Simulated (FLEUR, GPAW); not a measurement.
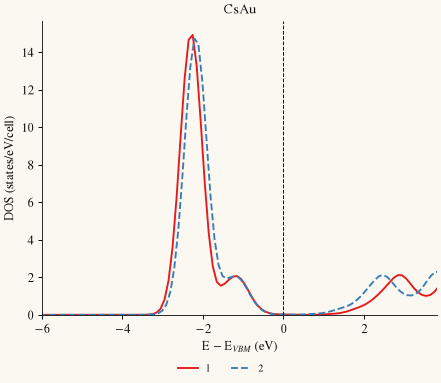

Total densities of states of CsCl-type CsAu, space group Pm-3m (No. 221), 2 atoms in the cell (cubic a = 4.258 Å), by two methods on the same cell. The DOS curves are built from the levels of the k mesh with Gaussians 0.55 eV wide, which also blur the band edges; ripples of that width can come from the mesh. Each is counted from its own valence-band top.

Which curve is which? The methods: r2SCAN (FLEUR), LDA (GPAW).

1 is r2SCAN (FLEUR); 2 is LDA (GPAW). r2SCAN (FLEUR) gives a gap of 1.29 eV and LDA (GPAW) gives a gap of 0.83 eV.

Settings. r2SCAN (FLEUR): all-electron, no spin polarisation, no spin-orbit coupling, 6×6×6 k mesh, Fermi-Dirac smearing of 0.05 eV (FLEUR). LDA (GPAW): the program's PAW data sets (release 1.2.1) made for this functional, no spin polarisation, no spin-orbit coupling, 6×6×6 k mesh, 600 eV cutoff, Fermi-Dirac smearing of 0.05 eV (GPAW).

Gaps are the smallest over all k points computed. The two runs differ in program as well. Spin-orbit coupling is left out, which matters for Au and Cs. LDA, GGA and most meta-GGA functionals understate gaps. r2SCAN (FLEUR): the meta-GGA is that of a development version, with a GGA for the radial functions and cores and without core tails.

Wall-clock times with 2 atoms in the input: LDA band structure in GPAW, 2.4 min on one thread of Intel Xeon at 2.5 GHz (Skylake/Cascade Lake). Time covers all that its run computed. The hosts were shared, so the times are rough.
